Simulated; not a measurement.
Ta (slab)

The calculation's input:

```
crystal:
  lattice:
    - [2.9861255611, 0.0, 0.0]
    - [0.0, 4.2230192675, 0.0]
    - [0.0, 0.0, 25.451439464]
  atoms:
    - { symbol: Ta, position: [0.5, 0.5, 0.2946788142] }
    - { symbol: Ta, position: [0.0, 0.0, 0.3533420101] }
    - { symbol: Ta, position: [0.5, 0.5, 0.4120052061] }
    - { symbol: Ta, position: [0.0, 0.0, 0.470668402] }
    - { symbol: Ta, position: [0.5, 0.5, 0.529331598] }
    - { symbol: Ta, position: [0.0, 0.0, 0.5879947939] }
    - { symbol: Ta, position: [0.5, 0.5, 0.6466579899] }
    - { symbol: Ta, position: [0.0, 0.0, 0.7053211858] }
basis:
  ecutwfc: 420
kpoints:
  mp_grid: { grid: [12, 8, 1] }
hamiltonian:
  xc: pbe
scf:
  occupations: { method: gaussian, width: 0.1 }
output:
  forces: true
  stress: true
  eigenvalues: true
  write_density: true
  write_potential: true
  elf: true
  volumetric_format: npy
efield:
  axis: 3
  dipole_correction: true
  ramp_width: 0.04
```

Launched as:

```sh
dft run input.yaml --threads 1 --pin off --max-ram 2560MiB --backend cpu --events-out ev --progress --plain --runs-dir out
```

Not relaxed (largest force component 1.5 eV/Å).

Computed with an electronic-structure code, DFT PBE, scalar-relativistic, plane waves, PAW.

What will maps of the valence pseudo-density and electron localisation function show?

Ta–Ta (2.99 Å): ρ at the midpoint is about 0.26 e/Å³; the ELF is about 0.30 at the midpoint: no localised pair shows between them.

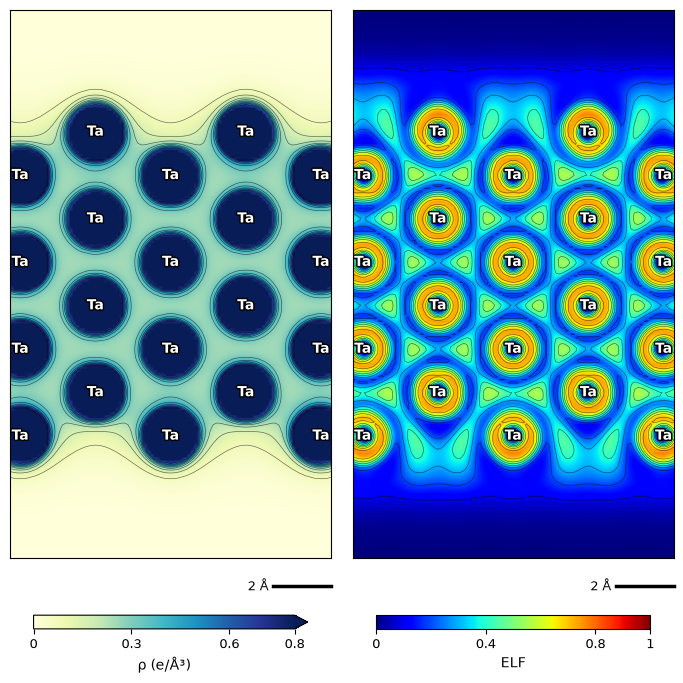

Computed valence pseudo-density and electron localisation function on the (11̄0) plane of the calculation cell, a cut from vacuum to vacuum, in this order. 

In a PAW calculation such maps are meaningful between the atoms, not at the nuclei.

The PBE single point behind this (8 atoms in its input) needed 3 min of wall time on one thread of Intel Xeon at 2.5 GHz (Skylake/Cascade Lake), with a peak memory of 0.76 GiB. The host was shared with other jobs. The program was a development build.
